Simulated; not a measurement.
**Geometry relaxation of C (part 2 of 2)**

The same run, continued: C (4 atoms in the cell); DFT, PBE, dispersion d3bj, plane waves, PAW, no spin polarisation; cutoff 420 eV, 18×18×6 k-mesh, Fermi–Dirac smearing of 0.15 eV. The structure derives from an entry of the Crystallography Open Database. Some settings of this run were made unusual or wrong on purpose.

Geometry of the input (Å; fractional positions):
```
2.4484  0.0000  0.0000
-1.2242  2.1204  0.0000
0.0000  0.0000  6.6932
C  0.0000  0.0000  0.0025
C  0.0000  0.0000  0.5025
C  0.3333  0.6667  0.0025
C  0.6667  0.3333  0.5025
```

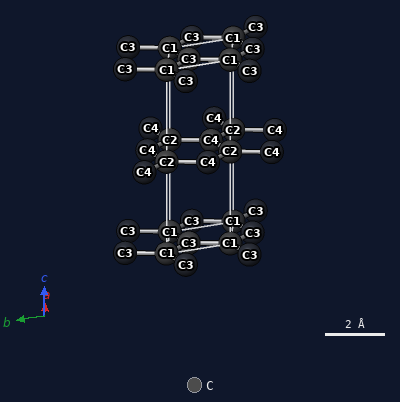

*The geometry at step 3 of the log (ball-and-stick view of the cell of the calculation, seen at an oblique angle; neighbours outside the cell are drawn fainter; atoms are numbered from 1 in the order of the input).*

## The program's output, continued
```
SCF iter   1: F=—  HF=-1004.340595 eV  |F-HF|=—  |Δ(HF+E_count)|=         —  Δρ=5.25e-5  dr2=6.23e-7  ethr=2.81e-9  ⟨swp⟩=2.2  Hψ=13631  notcnv=0
preconditioner: auto → none  [metal: Δε(μ)=0.010 eV  Ē_g=15.756 eV  σ=0.150 eV  W_gap=0.02  n_scr=4 (ndim 8)  ℏωp=25.2 eV  f_vac=0.000  D(μ)=0.07/eV (n_scr^D=0)]
SCF iter   2: F=—  HF=-1004.340599 eV  |F-HF|=—  |Δ(HF+E_count)|=   3.96e-6  Δρ=2.10e-5  dr2=7.39e-8  ethr=2.81e-9  ⟨swp⟩=2.6  Hψ=2969  notcnv=0
SCF iter   3: F=—  HF=-1004.340599 eV  |F-HF|=—  |Δ(HF+E_count)|=   4.04e-9  Δρ=3.03e-6  dr2=9.84e-10  ethr=4.62e-10  ⟨swp⟩=2.5  Hψ=3016  notcnv=0
SCF iter   4: F=—  HF=-1004.340599 eV  |F-HF|=—  |Δ(HF+E_count)|=  8.22e-10  Δρ=8.32e-8  dr2=1.15e-12  ethr=6.15e-12  ⟨swp⟩=2.6  Hψ=3013  notcnv=0
SCF iter   5: F=—  HF=-1004.340599 eV  |F-HF|=—  |Δ(HF+E_count)|=  1.82e-12  Δρ=1.36e-8  dr2=1.96e-14  ethr=7.21e-15 (applied; sched 1.00e-12)  ⟨swp⟩=2.1  Hψ=2942  notcnv=0
SCF iter   6: F=—  HF=-1004.340599 eV  |F-HF|=—  |Δ(HF+E_count)|=  1.14e-13  Δρ=1.03e-9  dr2=1.33e-16  ethr=1.23e-16 (applied; sched 1.00e-12)  ⟨swp⟩=2.0  Hψ=2955  notcnv=0
SCF iter   7: F=—  HF=-1004.340599 eV  |F-HF|=—  |Δ(HF+E_count)|=  3.41e-13  Δρ=8.87e-11  dr2=2.16e-18  ethr=9.19e-19 (applied; sched 1.00e-12)  ⟨swp⟩=2.1  Hψ=3021  notcnv=0
SCF iter   8: F=—  HF=-1004.340599 eV  |F-HF|=—  |Δ(HF+E_count)|=  2.27e-13  Δρ=2.52e-11  dr2=1.82e-19  ethr=9.19e-19 (applied; sched 1.00e-12)  ⟨swp⟩=1.0  Hψ=1776  notcnv=0
SCF iter   9: F=—  HF=-1004.340599 eV  |F-HF|=—  |Δ(HF+E_count)|=  2.27e-13  Δρ=7.62e-12  dr2=1.35e-20  ethr=9.19e-19 (applied; sched 1.00e-12)  ⟨swp⟩=1.0  Hψ=1776  notcnv=0
iter 10 did not close the SCF: its close was put off for the readings that it lacked (scf_convergence_deferred on its scf_iter line)
SCF iter  10: F=-1004.340599 eV  HF=-1004.340599 eV  |F-HF|=4.55e-13  |Δ(HF+E_count)|=  4.55e-13  Δρ=2.42e-12  dr2=1.50e-21  ethr=9.19e-19 (applied; sched 1.00e-12)  ⟨swp⟩=1.0  Hψ=1776  notcnv=0
iter 11 did not close the SCF: its close was put off for the readings that it lacked (scf_convergence_deferred on its scf_iter line)
SCF iter  11: F=-1004.340599 eV  HF=-1004.340599 eV  |F-HF|=0.00e0  |Δ(HF+E_count)|=  2.27e-13  Δρ=1.19e-12  dr2=3.27e-22  ethr=9.19e-19 (applied; sched 1.00e-12)  ⟨swp⟩=1.0  Hψ=1776  notcnv=0
iter 12 did not close the SCF: its close was put off for the readings that it lacked (scf_convergence_deferred on its scf_iter line)
SCF iter  12: F=-1004.340599 eV  HF=-1004.340599 eV  |F-HF|=1.14e-13  |Δ(HF+E_count)|=  1.14e-13  Δρ=7.81e-13  dr2=1.54e-22  ethr=9.19e-19 (applied; sched 1.00e-12)  ⟨swp⟩=1.0  Hψ=1776  notcnv=0
iter 13 did not close the SCF: its close was put off for the readings that it lacked (scf_convergence_deferred on its scf_iter line)
SCF iter  13: F=-1004.340599 eV  HF=-1004.340599 eV  |F-HF|=5.68e-13  |Δ(HF+E_count)|=  4.55e-13  Δρ=2.23e-13  dr2=1.02e-23  ethr=9.19e-19 (applied; sched 1.00e-12)  ⟨swp⟩=1.0  Hψ=1776  notcnv=0
SCF iter  14: F=-1004.340599 eV  HF=-1004.340599 eV  |F-HF|=0.00e0  |Δ(HF+E_count)|=  3.41e-13  Δρ=5.62e-13  dr2=7.80e-23  ethr=1.00e-12  ⟨swp⟩=1.0  Hψ=4144  notcnv=0
SCF 5 converged in 14 iterations: F = -1004.340599 eV  dr2 = 7.80e-23
relax step   5: F+E_penalty+E_count = -1004.34059880 eV  Δ(F+E_penalty+E_count) = -5.883e-6 eV  max|allowed force component| = 4.348e-16 eV/Å  Δτ_max = 0.0000 Å  P = +0.694 GPa  Ω = 34.749 Å³  energy of the carried Pulay correction = +4.371e-6 eV  fix = [volume]  reactions: volume +0.694 GPa  (14 SCF iters, accepted)
iter 1 solved again at ethr=1.31e-7 eV; its pass at ethr=3.10e-3 eV (dr2=2.10e-5 eV) is discarded
SCF iter   1: F=—  HF=-1004.340587 eV  |F-HF|=—  |Δ(HF+E_count)|=         —  Δρ=1.25e-6  dr2=7.97e-11  ethr=1.31e-7  ⟨swp⟩=3.7  Hψ=15014  notcnv=0
eigensolver tolerance schedule: the retry pair's looser diagonalisation over-reported the residual by 263678.42 of it (diagonalisation noise at an unbounded share of the residual, at the tolerance the schedule requests for it); recorded, not acted on — ethr = c·dr2/N_el stays at c = 1.0e-1
preconditioner: auto → none  [metal: Δε(μ)=0.010 eV  Ē_g=15.757 eV  σ=0.150 eV  W_gap=0.02  n_scr=4 (ndim 8)  ℏωp=25.2 eV  f_vac=0.000  D(μ)=0.07/eV (n_scr^D=0)]
SCF iter   2: F=—  HF=-1004.340591 eV  |F-HF|=—  |Δ(HF+E_count)|=   4.54e-6  Δρ=7.37e-7  dr2=2.45e-11  ethr=4.98e-13 (applied; sched 1.00e-12)  ⟨swp⟩=3.8  Hψ=4654  notcnv=0
SCF iter   3: F=—  HF=-1004.340591 eV  |F-HF|=—  |Δ(HF+E_count)|=  1.58e-10  Δρ=3.01e-7  dr2=3.73e-12  ethr=1.53e-13 (applied; sched 1.00e-12)  ⟨swp⟩=2.8  Hψ=2878  notcnv=0
SCF iter   4: F=—  HF=-1004.340591 eV  |F-HF|=—  |Δ(HF+E_count)|=  3.44e-11  Δρ=1.34e-8  dr2=5.64e-14  ethr=2.33e-14 (applied; sched 1.00e-12)  ⟨swp⟩=2.1  Hψ=2943  notcnv=0
SCF iter   5: F=—  HF=-1004.340591 eV  |F-HF|=—  |Δ(HF+E_count)|=  5.68e-13  Δρ=4.93e-9  dr2=6.97e-15  ethr=3.52e-16 (applied; sched 1.00e-12)  ⟨swp⟩=2.4  Hψ=2690  notcnv=0
SCF iter   6: F=—  HF=-1004.340591 eV  |F-HF|=—  |Δ(HF+E_count)|=  2.27e-13  Δρ=1.83e-9  dr2=6.82e-16  ethr=4.35e-17 (applied; sched 1.00e-12)  ⟨swp⟩=2.2  Hψ=2969  notcnv=0
SCF iter   7: F=—  HF=-1004.340591 eV  |F-HF|=—  |Δ(HF+E_count)|=  2.27e-13  Δρ=6.45e-10  dr2=8.02e-17  ethr=4.26e-18 (applied; sched 1.00e-12)  ⟨swp⟩=2.0  Hψ=2676  notcnv=0
SCF iter   8: F=—  HF=-1004.340591 eV  |F-HF|=—  |Δ(HF+E_count)|=  4.55e-13  Δρ=4.47e-11  dr2=2.52e-19  ethr=9.19e-19 (applied; sched 1.00e-12)  ⟨swp⟩=2.9  Hψ=3076  notcnv=0
SCF iter   9: F=—  HF=-1004.340591 eV  |F-HF|=—  |Δ(HF+E_count)|=  2.27e-13  Δρ=1.90e-11  dr2=7.26e-20  ethr=9.19e-19 (applied; sched 1.00e-12)  ⟨swp⟩=1.0  Hψ=1776  notcnv=0
iter 10 did not close the SCF: its close was put off for the readings that it lacked (scf_convergence_deferred on its scf_iter line)
SCF iter  10: F=-1004.340591 eV  HF=-1004.340591 eV  |F-HF|=2.27e-13  |Δ(HF+E_count)|=    0.00e0  Δρ=5.30e-12  dr2=5.93e-21  ethr=9.19e-19 (applied; sched 1.00e-12)  ⟨swp⟩=1.0  Hψ=1776  notcnv=0
iter 11 did not close the SCF: its close was put off for the readings that it lacked (scf_convergence_deferred on its scf_iter line)
SCF iter  11: F=-1004.340591 eV  HF=-1004.340591 eV  |F-HF|=1.14e-13  |Δ(HF+E_count)|=  1.14e-13  Δρ=9.35e-13  dr2=2.29e-22  ethr=9.19e-19 (applied; sched 1.00e-12)  ⟨swp⟩=1.0  Hψ=1776  notcnv=0
iter 12 did not close the SCF: its close was put off for the readings that it lacked (scf_convergence_deferred on its scf_iter line)
SCF iter  12: F=-1004.340591 eV  HF=-1004.340591 eV  |F-HF|=2.27e-13  |Δ(HF+E_count)|=  1.14e-13  Δρ=6.46e-13  dr2=1.00e-22  ethr=9.19e-19 (applied; sched 1.00e-12)  ⟨swp⟩=1.0  Hψ=1776  notcnv=0
iter 13 did not close the SCF: its close was put off for the readings that it lacked (scf_convergence_deferred on its scf_iter line)
SCF iter  13: F=-1004.340591 eV  HF=-1004.340591 eV  |F-HF|=0.00e0  |Δ(HF+E_count)|=    0.00e0  Δρ=1.56e-13  dr2=5.34e-24  ethr=9.19e-19 (applied; sched 1.00e-12)  ⟨swp⟩=1.0  Hψ=1776  notcnv=0
SCF iter  14: F=-1004.340591 eV  HF=-1004.340591 eV  |F-HF|=0.00e0  |Δ(HF+E_count)|=  2.27e-13  Δρ=3.52e-13  dr2=2.92e-23  ethr=1.00e-12  ⟨swp⟩=1.0  Hψ=4144  notcnv=0
SCF 6 converged in 14 iterations: F = -1004.340591 eV  dr2 = 2.92e-23
relax step   6: F+E_penalty+E_count = -1004.34059129 eV  Δ(F+E_penalty+E_count) = +7.501e-6 eV  max|allowed force component| = 3.516e-16 eV/Å  Δτ_max = 0.0000 Å  P = +0.694 GPa  Ω = 34.749 Å³  fix = [volume]  reactions: volume +0.694 GPa  stress off target by 1.64e-3 GPa on what of the cell is left free  SCF on the basis re-selected at this cell (its energy is not comparable with the rows above)  (14 SCF iters)
```

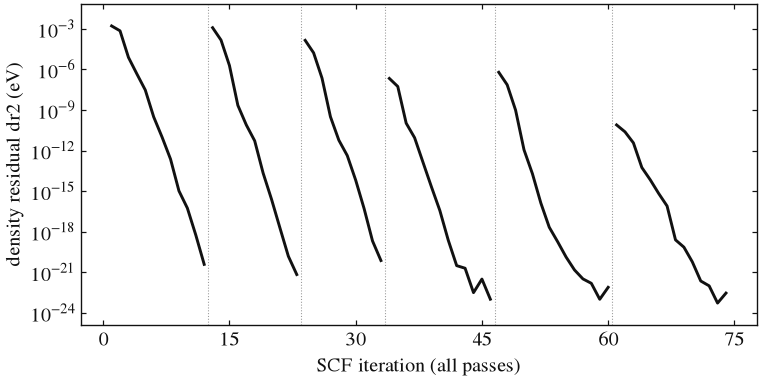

*Convergence of the self-consistent field: density residual dr2 against the SCF iteration. The dotted lines part the SCF passes of the relaxation: geometry steps, rejected trials and re-solves on a re-selected basis.*

The 6 passes take 10 to 14 iterations each, 74 in all.

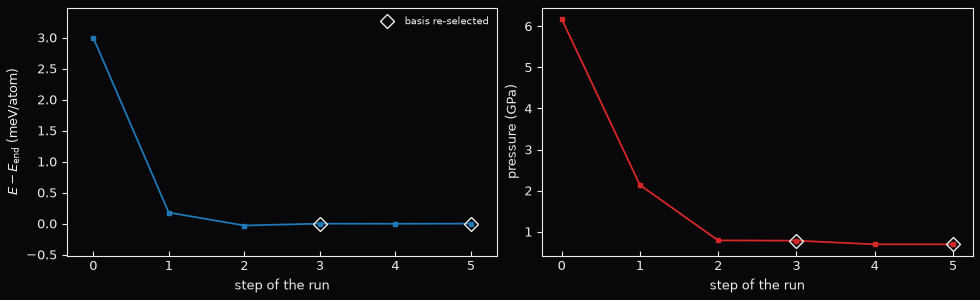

*Progress of the relaxation, step by step (the first geometry is step 0 here and step 1 in the log).*

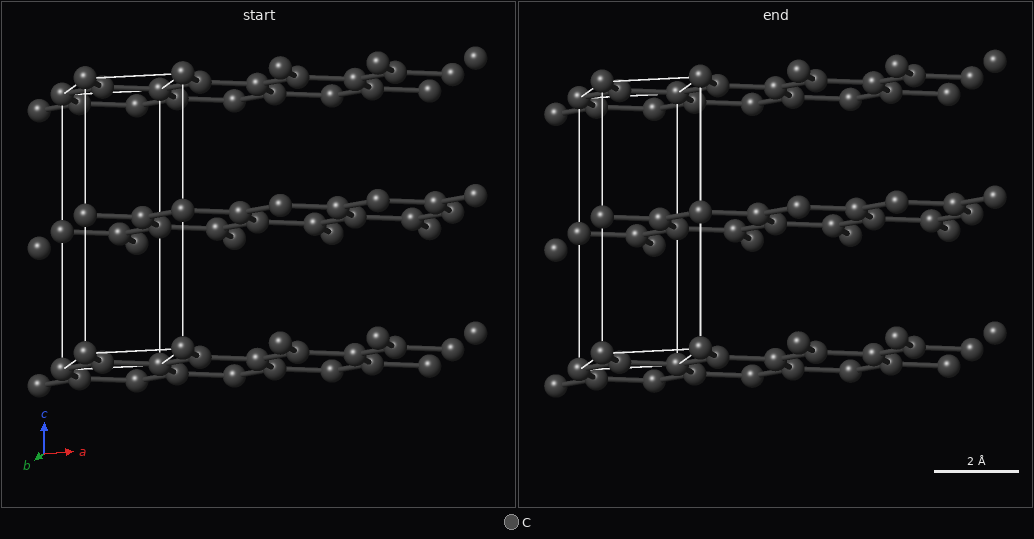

*Before (left) and after (right) the relaxation, at one scale (ball-and-stick view of the cell of the calculation, repeated 4 × 2 × 1, seen at an oblique angle).*

The energy falls by 3.0 meV per atom in 3 geometry steps. All forces vanish by symmetry, so only the cell relaxes. The pressure goes from 6.18 to 0.69 GPa. The atoms keep their places relative to the cell (all moves are under 0.005 Å). The drawn cell changes at constant volume: a = b 2.448 → 2.464 Å (+0.6 %), c 6.693 → 6.611 Å (−1.2 %). Among the contacts that change: C1–C3 1.414 → 1.422 Å. The space group stays P6_3/mmc (No. 194). The energy change given includes the shifts at the re-selections in mid-walk, which come without any move. A last SCF at the same geometry on a re-selected plane-wave basis shifts the energy by +0.0 meV per atom. (Atoms are counted from 1 in the order of the input.)

```
basis re-selected at this cell: Δ(F+E_penalty+E_count) = +7.501e-6 eV, ΔP = -0.000 GPa vs the last step (what re-selecting the basis moved, of the pressure what is left beyond the Pulay correction that the steps carried, after the strain that the cell walked since its last selection, with what the two solves' SCF thresholds leave and, on support functions, any second-order correction that the steps lacked; it is no measure of the basis error at this ecutwfc). This SCF's stress stands 1.64e-3 GPa from its target on what of the cell is left free (relax.cell.stress_tol is 1.00e-2 GPa) and its largest allowed force component is 3.52e-16 eV/Å (relax.f_tol is 1.00e-3 eV/Å): within both
SCF converged after 14 iterations
Free energy (F): -1004.340591 eV
Harris-Foulkes:  -1004.340591 eV  (|F-HF|=0.00e0)
Internal energy: -1004.335364 eV  (E = F + TS)
E sigma→0 (E₀):  -1004.337977 eV
Entropy (-TS):   -0.005228 eV (-1.307 meV/atom)
Fermi energy:    7.166898 eV
--- Per-component energies (eV) ---
  E_band       = -31.511424
  E_kinetic    = 364.065030
  E_local      = -596.003858  (includes V_loc(G=0)·N_el)
  E_nonlocal   = 109.280734
  E_hartree    = 178.173871
  E_xc         = -192.166277
  E_vxc        = -237.955153  (∫ρ·V_xc dr)
  E_paw        = -397.402300  (= ΣΔE_a)
  E_vpaw       = -27.245950  (= ΣTr[D̂ρ^β])
  E_aug_tail   = 0.000031  (compensation charges beyond the density's cutoff)
  E_ewald      = -469.645890
  E_disp       = -0.636704  (pairwise vdW)
  E_smearing   = -0.005228  (= −TS)
  E_closure    = 0.000000  (closes the sum)
  Σ components = -1004.340591   (vs F -1004.340591, Δ=0.00e0)
--- Forces (eV/Å), atoms counted from 1 ---
  atom   1  C      0.00000000    -0.00000000     0.00000000
  atom   2  C      0.00000000     0.00000000     0.00000000
  atom   3  C     -0.00000000     0.00000000     0.00000000
  atom   4  C      0.00000000    -0.00000000     0.00000000
  max |Σ_I F_I| component: 7.40e-17 eV/Å
--- Stress (GPa, compression-positive) ---
        0.694425       0.000000       0.000000
        0.000000       0.694425       0.000000
        0.000000       0.000000       0.691972
  P = ⅓ Tr σ = 0.6936 GPa (6.936 kbar)
--- Band table (eV; the first three rows and the last of 148) ---
  k-point 0: bands = ["-12.5222", "-12.1860", "-1.4327", "0.6850", "4.1422", "4.1422", "4.1633", "4.1633", "11.5701", "15.5118", "15.5118", "15.5706"]
  k-point 1: bands = ["-12.5012", "-12.2101", "-1.3132", "0.5099", "4.1438", "4.1438", "4.1620", "4.1620", "11.9268", "15.5156", "15.5156", "15.5656"]
  k-point 2: bands = ["-12.4427", "-12.2748", "-0.9755", "0.0657", "4.1478", "4.1478", "4.1581", "4.1581", "12.9100", "15.5263", "15.5263", "15.5545"]
  k-point 147: bands = ["-5.4252", "-5.4252", "-5.4172", "-5.4172", "-3.3969", "-3.3969", "7.1497", "7.1497", "7.1725", "7.1725", "17.3222", "17.3222"]
--- Relaxed structure (4 steps of the walk, 4 accepted, 2 SCFs on fresh bases) ---
  F+E_penalty+E_count = -1004.34059129 eV   max|allowed force component| = 3.516e-16 eV/Å   (the final SCF, on the basis selected at the relaxed cell)
  cell:  # Å, volume = 34.7490 Å³
    - [2.4636064616993565, 0.0, 0.0]
    - [-1.2318032308496782, 2.1335457807591376, 0.0]
    - [0.0, 0.0, 6.6110279507636935]
  atoms:
    - { symbol: C, position: [-1.0215754272510313e-32, -2.4220878239382095e-34, 0.0025] }
    - { symbol: C, position: [3.451027858539255e-33, 2.4220878239382095e-34, 0.5025] }
    - { symbol: C, position: [0.33333333333333326, 0.6666666666666666, 0.0025] }
    - { symbol: C, position: [0.6666666666666667, 0.33333333333333326, 0.5025] }
```

## Trajectory as extended XYZ (Å, eV, eV/Å), 6 frames, from step=1 to step=6
```
4
Lattice="2.4484 0.0000 0.0000 -1.2242 2.1204 0.0000 0.0000 0.0000 6.6932" Properties=species:S:1:pos:R:3:forces:R:3 step=1 energy=-1004.32859 pressure_GPa=6.18
C     0.0000    0.0000    0.0167    0.0000   0.0000   0.0000
C     0.0000    0.0000    3.3633    0.0000   0.0000   0.0000
C     0.0000    1.4136    0.0167    0.0000   0.0000   0.0000
C     1.2242    0.7068    3.3633    0.0000   0.0000   0.0000
4
Lattice="2.4596 0.0000 0.0000 -1.2298 2.1300 0.0000 0.0000 0.0000 6.6328" Properties=species:S:1:pos:R:3:forces:R:3 step=2 energy=-1004.33988 pressure_GPa=2.14
C     0.0000    0.0000    0.0166    0.0000   0.0000   0.0000
C     0.0000    0.0000    3.3330    0.0000   0.0000   0.0000
C     0.0000    1.4200    0.0166    0.0000   0.0000   0.0000
C     1.2298    0.7100    3.3330    0.0000   0.0000   0.0000
4
Lattice="2.4634 0.0000 0.0000 -1.2317 2.1333 0.0000 0.0000 0.0000 6.6124" Properties=species:S:1:pos:R:3:forces:R:3 step=3 energy=-1004.34071 pressure_GPa=0.79
C     0.0000    0.0000    0.0165    0.0000   0.0000   0.0000
C     0.0000    0.0000    3.3227    0.0000   0.0000   0.0000
C     0.0000    1.4222    0.0165    0.0000   0.0000   0.0000
C     1.2317    0.7111    3.3227    0.0000   0.0000   0.0000
4
Lattice="2.4634 0.0000 0.0000 -1.2317 2.1333 0.0000 0.0000 0.0000 6.6124" Properties=species:S:1:pos:R:3:forces:R:3 step=4 energy=-1004.34059 pressure_GPa=0.78
C     0.0000    0.0000    0.0165    0.0000   0.0000   0.0000
C     0.0000    0.0000    3.3227    0.0000   0.0000   0.0000
C     0.0000    1.4222    0.0165    0.0000   0.0000   0.0000
C     1.2317    0.7111    3.3227    0.0000   0.0000   0.0000
4
Lattice="2.4636 0.0000 0.0000 -1.2318 2.1335 0.0000 0.0000 0.0000 6.6110" Properties=species:S:1:pos:R:3:forces:R:3 step=5 energy=-1004.34060 pressure_GPa=0.69
C     0.0000    0.0000    0.0165    0.0000   0.0000   0.0000
C     0.0000    0.0000    3.3220    0.0000   0.0000   0.0000
C     0.0000    1.4224    0.0165    0.0000   0.0000   0.0000
C     1.2318    0.7112    3.3220    0.0000   0.0000   0.0000
4
Lattice="2.4636 0.0000 0.0000 -1.2318 2.1335 0.0000 0.0000 0.0000 6.6110" Properties=species:S:1:pos:R:3:forces:R:3 step=6 energy=-1004.34059 pressure_GPa=0.69
C     0.0000    0.0000    0.0165    0.0000   0.0000   0.0000
C     0.0000    0.0000    3.3220    0.0000   0.0000   0.0000
C     0.0000    1.4224    0.0165    0.0000   0.0000   0.0000
C     1.2318    0.7112    3.3220    0.0000   0.0000   0.0000
```

## What the run reported

```tsv
quantity	value
outcome	converged
space group (tolerance 0.01 Å)	P6₃/mmc (194)
electrons treated	16
free energy	−1004.3406 eV
Fermi energy	7.167 eV
gap on the k-point mesh	none (metallic)
pressure	0.69 GPa
final volume	34.75 Å³
largest force (length of the vector) at the end	under 0.001 eV/Å
final cell	a = 2.464 Å, b = 2.464 Å, c = 6.611 Å, α = 90.00°, β = 90.00°, γ = 120.00°
hardware	1 thread of Intel Xeon (Sapphire Rapids), 32 GiB of memory available, shared host
wall time	18 s
peak memory	0.4 GiB
```

## Remarks

The input was spoiled on purpose: an extremely tight threshold (`scf.convergence.dr2_threshold`). The threshold was met all the same, at the cost of more iterations. Results are sensitive to the k-point mesh.
